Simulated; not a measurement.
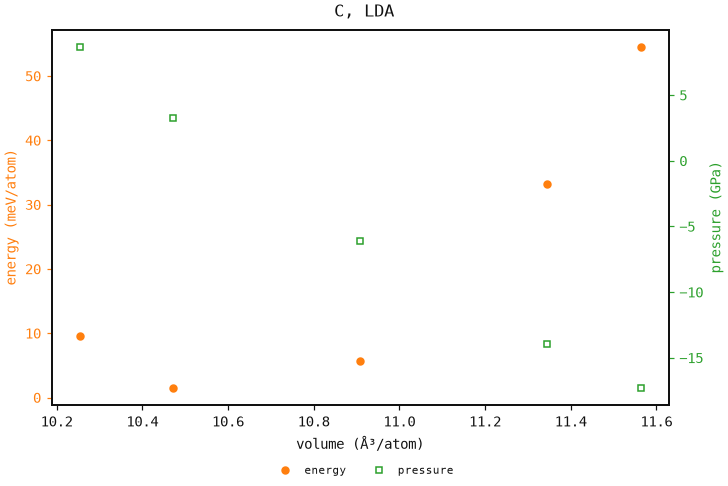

The figure shows the energy and pressure against volume for C, space group R-3m (No. 166).

Structure:
```yaml
crystal:
  lattice:
    - [1.23319, 0.71198, 8.28262]
    - [-1.23319, 0.71198, 8.28262]
    - [0.00000, -1.42396, 8.28262]
  atoms:
    - { symbol: C, position: [0.08717, 0.08717, 0.08717] }
    - { symbol: C, position: [0.75385, 0.75385, 0.75385] }
    - { symbol: C, position: [0.24615, 0.24615, 0.24615] }
    - { symbol: C, position: [0.91283, 0.91283, 0.91283] }
```

How it was computed, with an electronic-structure code: all-electron LAPW DFT, no spin polarisation; energies at scaled volumes of the given cell, shape and fractions fixed, counted from the fit's minimum, third-order Birch-Murnaghan fit. Level: LDA.

k mesh 12×12×12; occupations Fermi–Dirac; smearing width 0.05 eV; potentials all electron LAPW, scalar relativistic; program settings basis error eV/atom 0.002.

The points at volume 10.69 Å³/atom and 11.13 Å³/atom are left out of the plot. What values does the calculation give there?

```
volume (Å³/atom)  energy (meV/atom)  pressure (GPa)
           10.69               0.38           -1.63
           11.13              16.83          -10.19
```

Limits of the calculation: the atomic fractions, and in a volume scan the shape, are frozen while scaling, which makes layered, chain and framework solids too stiff.

Cost: a run of the LDA equation of state behind this (4 atoms in its input) took 2.6 min of wall time on 2 threads of Intel Xeon Platinum 8488C (Sapphire Rapids). The host was shared, and the program was a development build.
